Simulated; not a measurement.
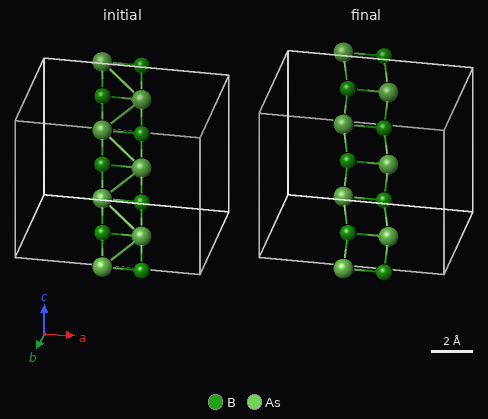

The structure of a wire of composition BAs before (left) and after (right) a relaxation, at one scale.

The picture is a ball-and-stick view of the 2 repeat of the cell, with the vacuum cut short, seen from a free direction.

Case: ladder chain of atoms.

Level of theory: DFT PBE, scalar-relativistic, plane waves, PAW. Settings: plane-wave cutoff 420 eV; k-point mesh 1 × 1 × 17; occupations gaussian; smearing width 0.05 eV; collinear spin; cell relaxed at fixed a, b, alpha, beta, gamma; force threshold 0.01 eV/Å; at most 45 steps.

Describe what moved and what it gained.

Answer. The energy falls by 0.570 eV per cell of the calculation in 5 accepted moves (6 points after the start). Largest force component: 1.8 eV/Å at the start, 0.0066 eV/Å at the end. At 1 point the geometry stayed and the basis and grid were re-selected for the new cell (energy shift of 2.9 meV per cell of the calculation at most each time). The largest moves relative to the structure's centre, 0.14 Å, are those of As atoms. By element the largest moves are As 0.14 Å, B 0.08 Å. Along the periodic axis the drawn cell goes c 7.496 → 7.906 Å (+5.5 %). Near-neighbour distances that change, for instance: As–As 2.717 → 3.001 Å, As–B 1.874 → 1.989 Å, As–B 1.968 → 2.034 Å. Bond angles that change, for instance: As–B–As 180.0° → 167.1°, B–As–B 180.0° → 167.1°, As–B–As 90.0° → 96.5°. The program noted that the starting moments weren't kept. The run took 61 s on 2 threads of Arm Neoverse V2, with other jobs on the host, peak memory 0.67 GiB.
